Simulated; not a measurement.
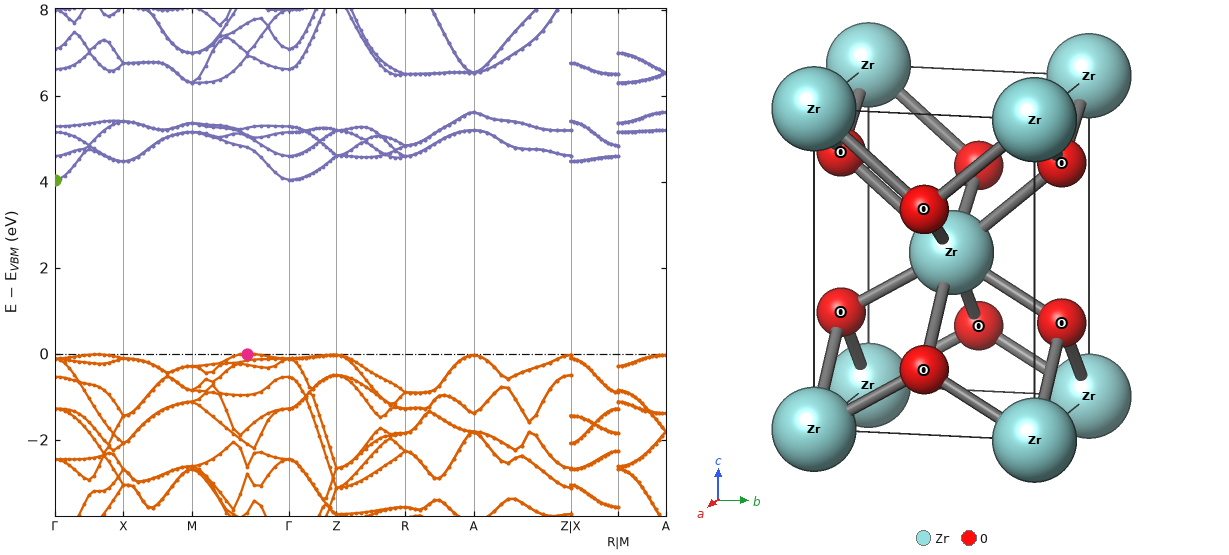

Band structure of ZrO2, space group P4_2/nmc (No. 137), 6 atoms in the cell (a = 3.596 Å, c = 5.177 Å (tetragonal axes)), beside the structure. Level of theory: revPBE, built-in PAW, no spin polarisation, no spin-orbit coupling, 7×7×5 k mesh, 420 eV cutoff, Fermi-Dirac smearing of 0.05 eV. Energies are counted from the top of the valence band.

An insulator. The gap along this path is 4.04 eV and indirect, from the valence-band top between M and Γ to the conduction-band bottom at Γ; the smallest direct gap is 4.16 eV, at Γ. At Z the top valence band lies only 0.03 eV lower. The top valence band spans 0.9 eV and the lowest conduction band 1.2 eV. The direct gaps are 5.23 eV at A, 5.49 eV at R and 5.45 eV at M.

The PAW data sets were made with another functional. LDA, GGA and most meta-GGA functionals understate gaps. The cell is at 9 GPa in this functional. The usual form of ZrO2 is monoclinic.

Run time: the revPBE band structure behind this (6 atoms in its input) needed 4.2 s (wall time) on 2 threads of Intel Xeon 6975P-C (Granite Rapids), with a peak memory of 0.5 GiB. The host was shared with other jobs. The program was a development build.
